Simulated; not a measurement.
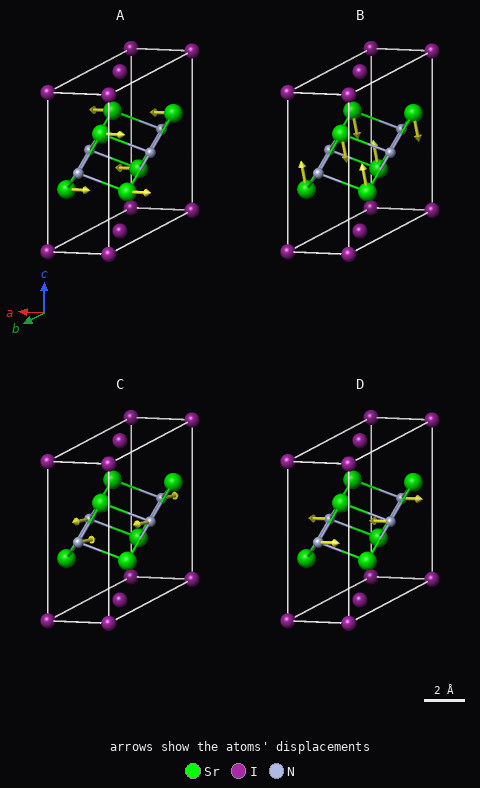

Four modes of solid Sr₂IN at the zone centre of a doubled cell, in no order. Displacements are drawn as yellow arrows; their common scale and sign are arbitrary. A ball-and-stick model of the cell of the calculation, seen from a free direction. Only the shorter bonds are drawn.

Theory: DFT PBEsol, scalar-relativistic, plane waves, PAW. (plane-wave cutoff 420 eV; k-point mesh 8 × 4 × 4; occupations gaussian; smearing width 0.05 eV; no spin polarisation)

Frequencies are those without the non-analytic (LO–TO) term.

> Rank the modes by frequency, softest first.

A (91 cm⁻¹), B (191 cm⁻¹), D (226 cm⁻¹), C (379 cm⁻¹). A, non-degenerate: The I and N atoms stay at rest; all motion is along a of the drawn cell; atoms of one kind move against one another, with no net shift of their sublattice; it stretches the shortest N–Sr bonds (2.63 Å). B, non-degenerate: The I and N atoms stay at rest; all motion is along [0 1 3] of the drawn cell; atoms of one kind move against one another, with no net shift of their sublattice. D, non-degenerate: The Sr and I atoms hardly move; all motion is along a of the drawn cell; atoms of one kind move against one another, with no net shift of their sublattice; it stretches the shortest N–Sr bonds (2.63 Å); the kinetic energy is shared as N 99 %, Sr 1 %. C, non-degenerate: The Sr and I atoms hardly move; all motion is roughly along b of the drawn cell; atoms of one kind move against one another, with no net shift of their sublattice; the kinetic energy is shared as N 99 %, Sr 1 %.

Run time: the PBEsol phonon run behind this took 1.7 min of wall time on 2 threads of Intel Xeon 6975P-C (Granite Rapids), with a peak memory of 0.98 GiB. Command: `dft run input.yaml --threads 2 --pin off --max-ram 5120MiB --backend cpu --events-out ev --progress --plain --runs-dir out`. The host was shared, and the program was a development build.
